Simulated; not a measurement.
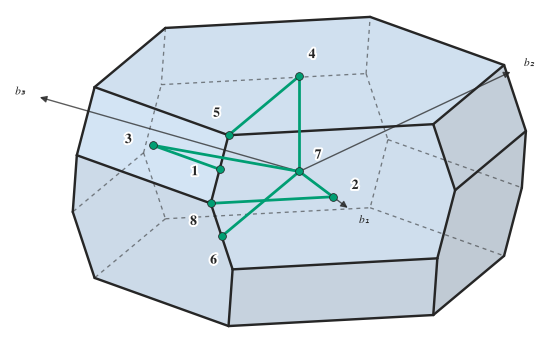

The first Brillouin zone of a rhombohedral lattice (hR; extended symbol hR1) is drawn with its special points numbered. Crystal: LiCoO₂, the end point of a relaxation with the program, DFT PBE+U, scalar-relativistic, plane waves, PAW. Geometry calculated from the standardised cell; symmetry tolerance 0.002 Å.

a = 2.841 Å, b = 2.841 Å, c = 14.136 Å, α = 90.00°, β = 90.00°, γ = 120.00°.

Labels and path follow the convention of Hinuma et al. (2017), as computed by seekpath; the arrows show the directions of the reciprocal primitive vectors b₁, b₂, b₃, in which coordinates are given.

**Which special point is each number?**

```json
{"no.": "1", "label": "S₂", "coordinates": "(0.657, 0, 0.343)"}
{"no.": "2", "label": "L", "coordinates": "(1/2, 0, 0)"}
{"no.": "3", "label": "F", "coordinates": "(1/2, 0, 1/2)"}
{"no.": "4", "label": "T", "coordinates": "(1/2, 1/2, 1/2)"}
{"no.": "5", "label": "H₂", "coordinates": "(0.813, 0.187, 1/2)"}
{"no.": "6", "label": "S₀", "coordinates": "(0.343, −0.343, 0)"}
{"no.": "7", "label": "Γ", "coordinates": "(0, 0, 0)"}
{"no.": "8", "label": "H₀", "coordinates": "(1/2, −0.187, 0.187)"}
```

Run time: the PBE+U cell relaxation behind this (4 atoms in its input) took 21 s of wall time on one thread of Intel Xeon Platinum 8375C (Ice Lake), with a peak memory of 0.49 GiB. The command was `dft run input.yaml --threads 1 --pin off --max-ram 2560MiB --backend cpu --events-out ev --progress --plain --runs-dir out`. The host was shared, so the time is rough. The program was a development build.
